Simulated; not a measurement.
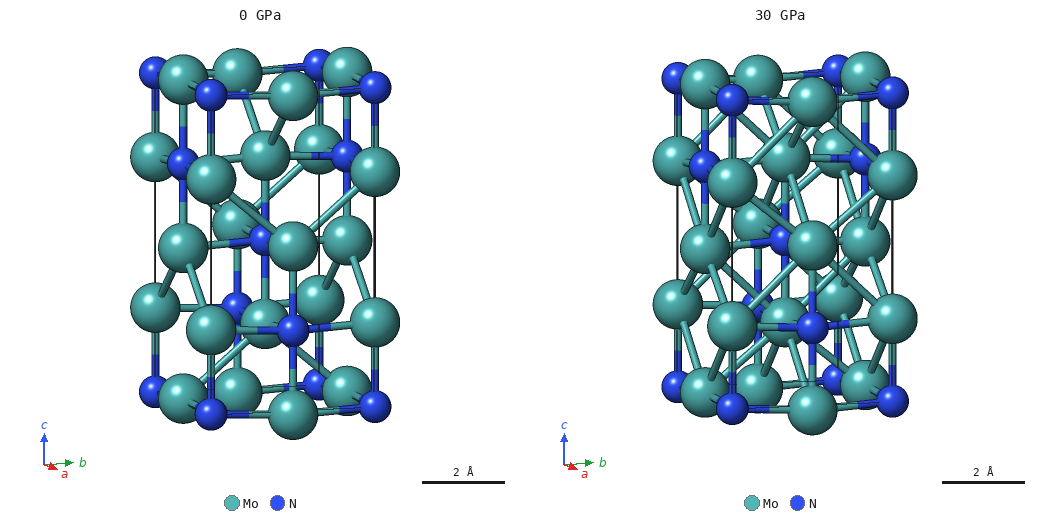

Mo₂N, space group I4₁/amd (No. 141), relaxed (cell and atoms) under a series of hydrostatic pressures; the conventional cell is drawn at the lowest and the highest, to one scale (sticks follow a distance rule). The start was a structure as deposited in the Crystallography Open Database.

Alike in all runs: unnamed code; functional r2SCAN; potentials built-in PAW; cutoff 500 eV; k mesh 9 × 9 × 9 on the run's cell of 6 atoms; occupations fermi-dirac, width 0.05 eV; no spin polarisation; no spin-orbit coupling.

| pressure (GPa) | volume (Å³/atom) | a (Å) | c (Å) |
| --- | --- | --- | --- |
| 0.0 | 11.956 | 4.257 | 7.918 |
| 2.0 | 11.881 | 4.249 | 7.897 |
| 5.0 | 11.774 | 4.238 | 7.866 |
| 10.0 | 11.605 | 4.221 | 7.816 |
| 20.0 | ? | ? | ? |
| 30.0 | 11.038 | 4.160 | 7.654 |

### What equation of state do the given rows imply, and what volume does it predict for the missing row?

The fit gives V0 = 11.96 Å³/atom, B0 = 314 GPa and B0′ = 4.4, which puts the volume at 20.0 GPa at 11.30 Å³/atom. The run gave volume 11.304 Å³/atom; a 4.189 Å; c 7.730 Å.

### Which axis yields most up to 30 GPa?

The c axis: a −2.3 %, c −3.3 %, against −7.7 % in volume.

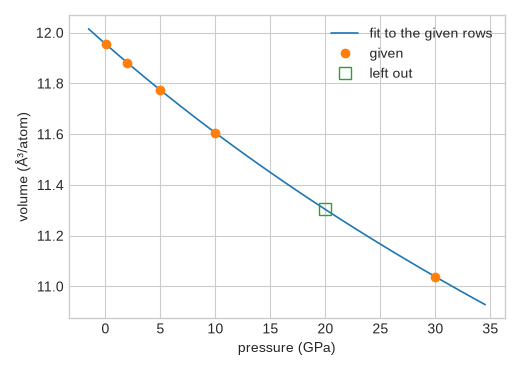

Volume against pressure, with the fit. The structure was kept in its own symmetry, so a change to another phase within this range wouldn't be seen.

Caveat: the plane-wave basis is chosen anew once the cell has moved, so the energies of steps on either side of that aren't comparable; the PAW data sets were made with another functional, which shifts forces and pressure a little.

Run times: 6 timed runs behind this (r2SCAN cell relaxation; inputs of 6 atoms) needed 89 s to 1.9 min of wall time each (median 98 s), on 2 threads of Arm Neoverse V1. Launch command: `dft run input.yaml --threads 2 --pin off --max-ram 5632MiB --backend cpu --events-out ev --progress --plain --runs-dir out`. The hosts were shared, so the times are rough. The program was a development build.
